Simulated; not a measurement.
**CaF2: single-point calculation (part 2 of 2)**

The same run, continued: CaF2 (slab, 36 atoms in the cell); DFT PBE, scalar-relativistic, plane waves, PAW, no spin polarisation; cutoff 420 eV, 2×2×1 k-mesh, Gaussian smearing of 0.05 eV. The structure derives from an entry of the Crystallography Open Database. It belongs to a series of runs on one base structure; here: the slab at its places in the relaxed adsorbed structure.

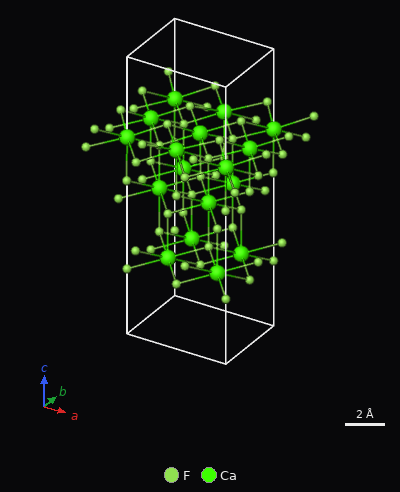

**Figure 1.** The structure (ball-and-stick view of the cell of the calculation, with the vacuum cut short, seen slightly off an axis; bonded neighbours outside the cell are drawn too). An atom can appear more than once, as a periodic image.

What the program printed, continued:
```
  k-point 0: bands = ["-40.8670", "-40.4787", "-40.4633", "-40.4633", "-40.4424", "-40.2567", "-40.2449", "-40.2390", "-40.2390", "-40.2329", "-40.2329", "-40.2107", "-24.2289", "-24.2289", "-24.1871", "-24.0575", "-24.0363", "-23.9879", "-23.9737", "-23.9737", "-23.9502", "-23.9502", "-23.8786", "-23.6928", "-23.6928", "-23.6018", "-23.5191", "-23.3724", "-23.1772", "-23.1692", "-23.1692", "-23.0551", "-23.0529", "-23.0529", "-22.9913", "-22.7898", "-21.8356", "-21.7004", "-21.7004", "-21.4976",
      "-21.4976", "-21.4704", "-21.4467", "-21.4409", "-21.4409", "-21.3963", "-21.3963", "-21.3026", "-21.2795", "-21.2696", "-21.2696", "-21.2534", "-21.2534", "-21.2364", "-21.2208", "-21.2208", "-21.1945", "-21.1945", "-21.1898", "-21.1898", "-21.1614", "-21.1041", "-20.8507", "-20.8354", "-20.8284", "-20.8284", "-20.7746", "-20.7746", "-20.7226", "-20.6627", "-20.6627", "-20.6081", "-6.4980", "-6.4918", "-6.4918", "-6.0050", "-6.0050", "-5.9526", "-5.9200", "-5.9145",
      "-5.9145", "-5.7459", "-5.7459", "-5.7166", "-5.6864", "-5.6819", "-5.6819", "-5.6354", "-5.6354", "-5.6352", "-5.6148", "-5.6148", "-5.5970", "-5.5899", "-5.5899", "-5.5277", "-5.4374", "-5.4374", "-5.4091", "-5.3740", "-5.3740", "-5.1852", "-5.0987", "-5.0976", "-5.0976", "-4.8716", "-4.8613", "-4.8613", "-4.7743", "-4.7680", "-4.7680", "-4.7279", "-4.6855", "-4.6819", "-4.6819", "-4.6655", "-4.6655", "-4.6020", "-4.6020", "-4.5809",
      "-4.5309", "-4.4938", "-4.4938", "-4.4666", "-4.3781", "-4.3635", "-4.3635", "-4.3311", "-4.2999", "-4.2999", "-4.2810", "-4.2810", "-4.2446", "-4.2446", "-4.2336", "-4.1685", "-4.1087", "-4.1087", "-4.0711", "-4.0711", "-4.0496", "-3.9571", "-3.9571", "-3.8672", "2.5757", "2.8272", "3.8516", "3.9984", "3.9984", "4.0432", "4.1828", "4.1828", "4.2346", "4.3204", "4.4920", "4.5469", "4.5792", "4.5792", "4.7603", "4.8043",
      "4.8043", "4.8721", "4.8721", "4.9106", "4.9544", "4.9544", "5.0549", "5.0549", "5.1050", "5.1050", "5.1749", "5.1797", "5.1875", "5.1875", "5.2733", "5.2733", "5.3677", "5.3748", "5.3748", "5.3904"]
  k-point 1: bands = ["-40.8670", "-40.4724", "-40.4687", "-40.4633", "-40.4434", "-40.2498", "-40.2464", "-40.2393", "-40.2390", "-40.2373", "-40.2329", "-40.2115", "-24.1422", "-24.1275", "-24.1167", "-24.0703", "-24.0477", "-24.0224", "-24.0123", "-23.9982", "-23.8546", "-23.8361", "-23.7855", "-23.7479", "-23.7364", "-23.7015", "-23.5346", "-23.5249", "-23.2800", "-23.2786", "-23.1521", "-23.1182", "-23.1145", "-23.1006", "-23.0114", "-22.8279", "-21.8289", "-21.6722", "-21.6208", "-21.5046",
      "-21.4914", "-21.4258", "-21.4175", "-21.4141", "-21.4034", "-21.3296", "-21.3141", "-21.3036", "-21.2549", "-21.2450", "-21.2430", "-21.2272", "-21.2027", "-21.1777", "-21.1546", "-21.1296", "-21.1196", "-21.0817", "-21.0553", "-21.0103", "-21.0039", "-20.9984", "-20.9782", "-20.9410", "-20.9369", "-20.9253", "-20.8690", "-20.8680", "-20.8411", "-20.8389", "-20.8033", "-20.7365", "-6.1942", "-6.1741", "-6.1301", "-6.1255", "-6.1075", "-6.0884", "-5.9548", "-5.9312",
      "-5.8908", "-5.8824", "-5.8743", "-5.8680", "-5.7914", "-5.7703", "-5.7176", "-5.7171", "-5.6796", "-5.6575", "-5.5973", "-5.5792", "-5.5622", "-5.5464", "-5.4933", "-5.4677", "-5.3638", "-5.3495", "-5.3476", "-5.3075", "-5.2065", "-5.1917", "-5.1907", "-5.1634", "-5.0735", "-5.0681", "-5.0497", "-5.0131", "-4.8450", "-4.8022", "-4.7713", "-4.7590", "-4.7496", "-4.7473", "-4.6888", "-4.6705", "-4.6672", "-4.6655", "-4.6476", "-4.6033",
      "-4.4125", "-4.3940", "-4.3786", "-4.3671", "-4.3490", "-4.3426", "-4.3314", "-4.3258", "-4.3182", "-4.3067", "-4.2855", "-4.2572", "-4.2253", "-4.2232", "-4.1849", "-4.1784", "-4.1360", "-4.1124", "-4.0889", "-4.0879", "-4.0602", "-4.0349", "-3.9787", "-3.8794", "3.4301", "3.4438", "3.5226", "3.7538", "4.1870", "4.2496", "4.2667", "4.3149", "4.3609", "4.3856", "4.4119", "4.4227", "4.4311", "4.4957", "4.5654", "4.5951",
      "4.7793", "4.8509", "4.8613", "4.8627", "4.8728", "4.9404", "4.9765", "5.0070", "5.0261", "5.0483", "5.1550", "5.1708", "5.2185", "5.2215", "5.3100", "5.3271", "5.3494", "5.3620", "5.3928", "5.4151"]
```

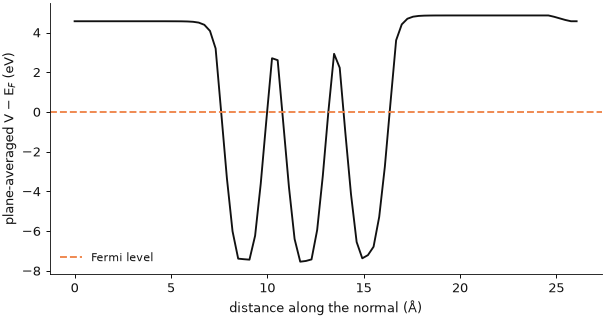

**Figure 2.** Plane average of the electrostatic potential energy of an electron across the cell, from the Fermi level. The vacuum level lies 4.86 eV above the Fermi level on the upper side and 4.57 eV on the lower.

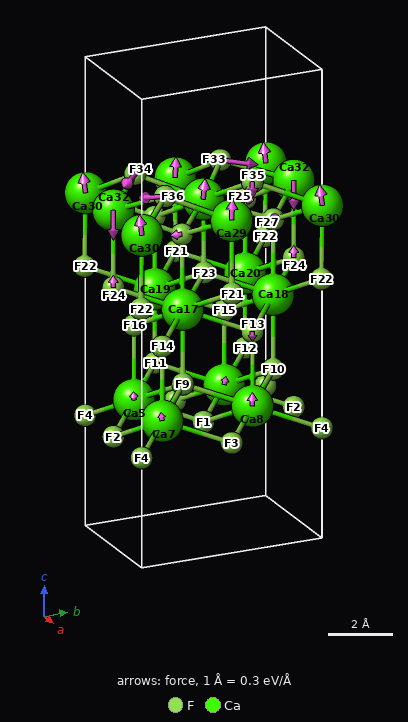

**Figure 3.** Forces on the atoms as pink arrows (ball-and-stick view of the cell of the calculation, with the vacuum cut short, seen slightly off an axis; atoms are numbered from 1 in the order of the input); the smallest are left out. The largest act on F33, F34, F36 (0.38 eV/Å); Ca32 (0.30 eV/Å); Ca29, Ca30, Ca31 (0.21 eV/Å); F35 (0.17 eV/Å), among others. The geometry is not a stationary point of this energy.

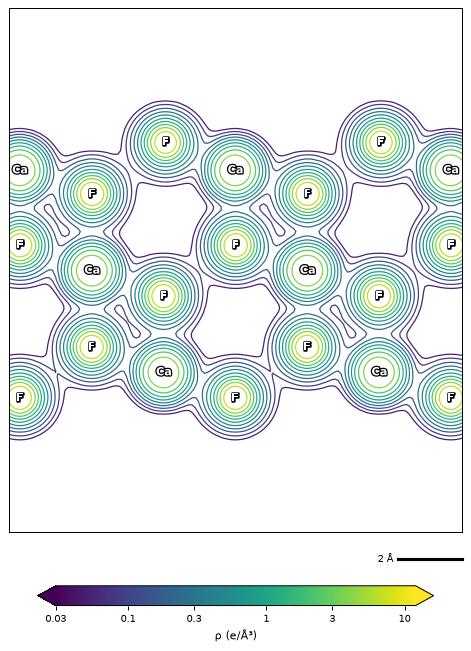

**Figure 4.** Valence charge density (pseudo) on the (110) plane of the calculation cell, a cut from vacuum to vacuum. The section cuts through F and Ca sites. Ca–F (2.39 Å): ρ is about 0.22 e/Å³ halfway. Ca–F (2.39 Å): the density is about 0.22 e/Å³ at the midpoint. The density dies away to nearly zero in the vacuum. The plotted fields are those of the smooth pseudo-waves, so they aren't physical inside the PAW spheres.

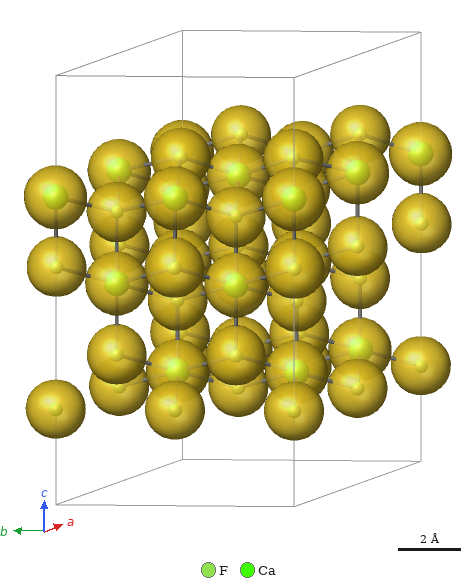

**Figure 5.** Isosurface of the valence electron density at 0.3 e/Å³ (yellow), seen at an oblique angle. Sticks mark near contacts. At this value the density breaks into separate islands; it holds about 85 % of the electrons treated as valence (semicore included). It is pinched off along the Ca–F (2.31 Å), Ca–F (2.36 Å), Ca–F (2.41 Å) and Ca–F (2.48 Å) contacts. On the grid the lowest density along these lines, outside the cores, is 0.25 e/Å³ (Ca–F, 2.31 Å), 0.22 e/Å³ (Ca–F, 2.36 Å), 0.2 e/Å³ (Ca–F, 2.41 Å) and 0.17 e/Å³ (Ca–F, 2.48 Å).

Results in brief:

- outcome: converged
- electrons treated: 288
- free energy: −41275.1874 eV
- vacuum level above the Fermi level, top face: 4.86 eV
- vacuum level above the Fermi level, bottom face: 4.57 eV
- Fermi energy: −0.646 eV
- gap on the k-point mesh: 6.44 eV
- vacuum level above the Fermi level (upper face): 4.86 eV
- largest force (length of the vector): 0.380 eV/Å
- wall time: 6.6 s (CPU time 24 s)
- peak memory: 2.5 GiB

Hardware: 4 threads of Intel Xeon 6975P-C (Granite Rapids). The host was shared, and the program was a development build.
